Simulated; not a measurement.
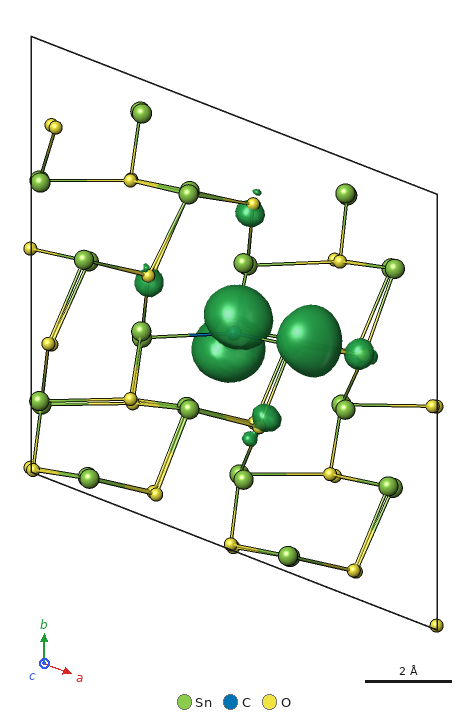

Figure. C on an oxygen site in SnO (64-site supercell, charge −1 at the neutral defect's positions). Spin density (up less down): green surfaces at +0.03, none at −0.03 e/Å³, in the supercell (defect at the centre) seen along the c axis.

Host space group Pmn2_1; k mesh 1×1×1 (Γ alone, too coarse to place levels well against the band edges), Gaussian smearing of 0.05 eV; spin-polarised; the charge is compensated by a uniform background, with no correction for the cell's size. The host cell comes from a database of computed structures, not from a measurement. The defect started at one place with small seeded moments; other sites and spin states weren't tried.

Method: DFT PBE, scalar-relativistic, plane waves, PAW.

Core electrons are frozen (PAW), so the fields are smoothed inside the atomic spheres.

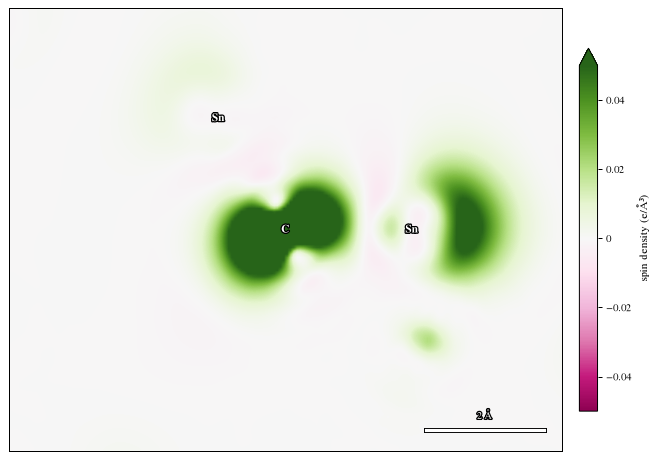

The same field as a map on a plane through the defect site (centre) and two of its neighbours; periodic copies of the defect may show near the edges.

What does the spin density show?

The supercell carries 1.0 μB.
The unpaired spin is localised: about 80 % of it stands above the even share that like atoms far from the site hold, and about 70 % lies on the four atoms within 2.2 Å of the site, out of 64. The largest shares are on the C atom at the site (45 %) and one Sn atom 2.1 Å from the site (20 %).
Shares are sums over atomic cells sized by the Bader volumes, so neighbours' cells catch the tails of the central atom's orbitals, and their own moments can be near zero or opposite.

Run times: 97 s (charged defect) and 5.5 s (perfect supercell), on 8 threads of AMD EPYC 7R13 Processor (Zen 3), on a shared host.
